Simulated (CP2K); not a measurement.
**A series of single points on Rh**

System: Rh (Fm-3m, 1 atom in the cell).
Method: Kohn-Sham DFT of a periodic cell, r2SCAN, GTH-SCAN with UZH-TZVP basis, no spin polarisation (CP2K 2026.2).

The 6 runs differ only in the geometry, by an even scaling of the cell at fixed fractional positions. The structure derives from an entry of the Crystallography Open Database.

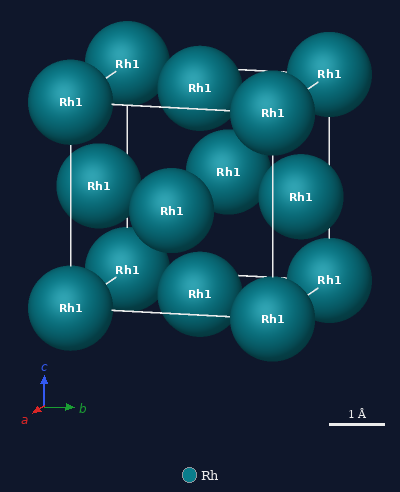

Figure 1. The structure of run 4 (spheres-only view of the cell 4 times as large as that of the calculation, set on its symmetry axes, seen slightly off an axis; atoms are numbered from 1 in the order of the input). An atom can appear more than once, as a periodic image.

**Input of run 4**
```
&GLOBAL
  PROJECT rh_eos
  RUN_TYPE ENERGY_FORCE
  PRINT_LEVEL LOW
&END GLOBAL
&FORCE_EVAL
  METHOD QS
  STRESS_TENSOR ANALYTICAL
  &DFT
    BASIS_SET_FILE_NAME BASIS_MOLOPT_UZH
    POTENTIAL_FILE_NAME POTENTIAL_UZH
    WFN_RESTART_FILE_NAME previous-RESTART.kp
    &MGRID
      CUTOFF 675
      REL_CUTOFF 60
      NGRIDS 4
    &END MGRID
    &QS
      METHOD GPW
      EPS_DEFAULT 1.0E-9
    &END QS
    &KPOINTS
      SCHEME MONKHORST-PACK 12 12 12
      GAMMA_CENTERED T
      SYMMETRY T
      SYMMETRY_BACKEND SPGLIB
    &END KPOINTS
    &SCF
      SCF_GUESS RESTART
      EPS_SCF 1.0E-6
      MAX_SCF 100
      ADDED_MOS 11
      CHOLESKY OFF
      EPS_EIGVAL 1.0E-7
      &DIAGONALIZATION ON
        ALGORITHM STANDARD
      &END DIAGONALIZATION
      &MIXING ON
        METHOD BROYDEN_MIXING
        ALPHA 0.4
        BETA 1.5
        NBUFFER 8
      &END MIXING
      &SMEAR ON
        METHOD FERMI_DIRAC
        ELECTRONIC_TEMPERATURE 116.05
      &END SMEAR
    &END SCF
    &XC
      &XC_FUNCTIONAL
        &MGGA_X_R2SCAN
        &END MGGA_X_R2SCAN
        &MGGA_C_R2SCAN
        &END MGGA_C_R2SCAN
      &END XC_FUNCTIONAL
    &END XC
    &PRINT
      &KPOINTS ON
      &END KPOINTS
      &MULLIKEN ON
      &END MULLIKEN
      &MO ON
        ENERGIES T
        OCCUPATION_NUMBERS T
        &EACH
          QS_SCF 0
        &END EACH
        ADD_LAST NUMERIC
      &END MO
    &END PRINT
  &END DFT
  &SUBSYS
    &CELL
      ABC 2.7017403314 2.7017403315 2.7017403315
      ALPHA_BETA_GAMMA 59.9999999992 60.0000000009 60.0000000008
      PERIODIC XYZ
    &END CELL
    &COORD
      SCALED
      Rh  0.0000000000 0.0000000000 0.0000000000
    &END COORD
    &KIND Rh
      BASIS_SET TZVP-MOLOPT-SCAN-GTH-q17
      POTENTIAL GTH-SCAN-q17
    &END KIND
    &PRINT
      &ATOMIC_COORDINATES ON
      &END ATOMIC_COORDINATES
      &CELL ON
      &END CELL
      &SYMMETRY ON
      &END SYMMETRY
    &END PRINT
  &END SUBSYS
  &PRINT
    &FORCES ON
    &END FORCES
    &STRESS_TENSOR ON
    &END STRESS_TENSOR
  &END PRINT
&END FORCE_EVAL
```

Command:
```bash
OMP_NUM_THREADS=1 cp2k.psmp -i rh_eos.inp -o rh_eos.out
```

Lattice vectors (Å) and fractional positions of run 4:
```
   2.701740    0.000000    0.000000
   1.350870    2.339776    0.000000
   1.350870    0.779925    2.205962
Rh  0.000000  0.000000  0.000000
```

Run 3 has the same physical settings and fractional positions; its lattice vectors (Å) are:
```
   2.665951    0.000000    0.000000
   1.332976    2.308782    0.000000
   1.332976    0.769594    2.176740
```

**Results, with one run withheld**

| run | volume per atom (Å³) | free energy per atom, from the lowest run given (meV) | pressure (GPa) |
| --- | --- | --- | --- |
| 1 | 12.851 | 156.98 | 38.73 |
| 2 | 13.125 | 98.93 | 29.47 |
| 3 | 13.398 | ? | ? |
| 4 | 13.945 | 7.76 | 7.46 |
| 5 | 14.218 | 0.00 | 1.74 |
| 6 | 14.492 | 1.48 | −3.38 |

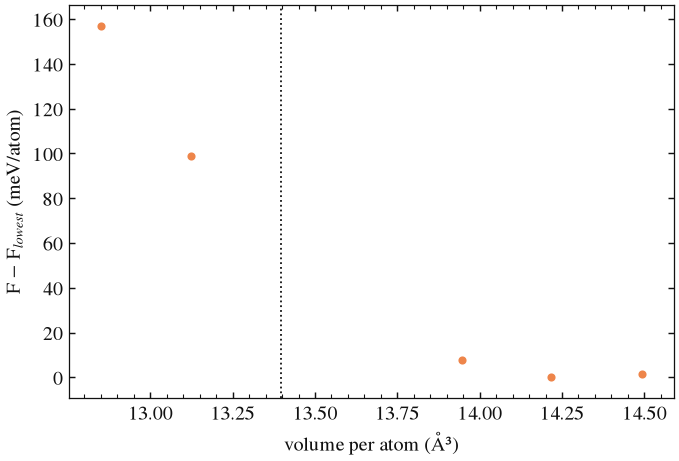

Figure 2. Free energy per atom of the runs given; the dotted line marks run 3.

Fit the runs given and predict run 3.

A cubic polynomial in V^(−2/3) (the Birch–Murnaghan form), fitted to the 5 runs given, misses them by at most 0.01 meV per atom. With x = V^(−2/3) − 0.17464 Å⁻², it reads F = 23.384 + 9699.1 x + 1.0007e+06 x² + 3.166e+06 x³ (meV per atom). At run 3 it gives 55.90 meV per atom, and the run itself gives 55.79. The slope of the fit gives a pressure −dF/dV of 21.24 GPa there, and the run prints 21.25 GPa. The fit has its minimum at 14.308 Å³ per atom, where V d²F/dV² gives 273 GPa: the bulk modulus at this level, since symmetry fixes the shape and the positions.

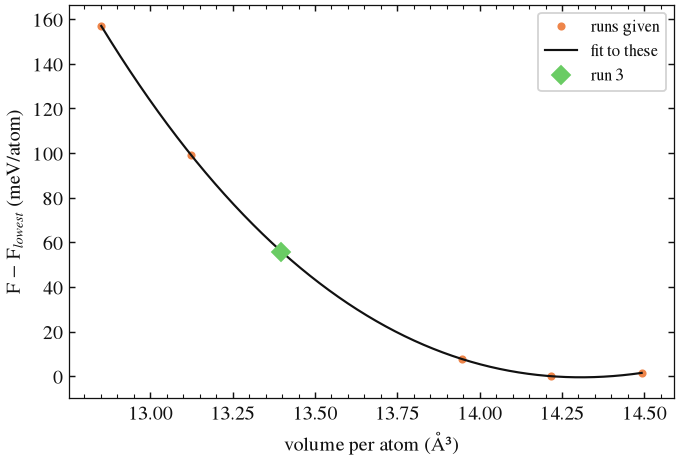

Figure 3. The fit and the withheld run.

**Some lines of the output (run 3)**
```
[...]
 CELL| Volume [angstrom^3]:                                            13.398054
 CELL_REF| Volume [angstrom^3]:                                        13.398054
                        Smear method:                                FERMI_DIRAC
  Step     Update method      Time    Convergence         Total energy    Change
  Fermi energy:                                                 0.68186909776429
  Total energy:                                              -107.56204045978802
  Total energy (extrapolated to T->0):                       -107.56203275620011
 MO| E(Fermi):            0.681869 a.u.         18.554602 eV
 MO| Band gap:            0.063023 a.u.          1.714936 eV
 MO| Band gap:            0.077200 a.u.          2.100730 eV
```

Run times: 6 timed runs behind this (r2SCAN single point) needed 3.3 to 3.6 min of wall time each (median 3.5 min), on one thread of Intel Xeon 6975P-C (Granite Rapids). The hosts were shared with other jobs.
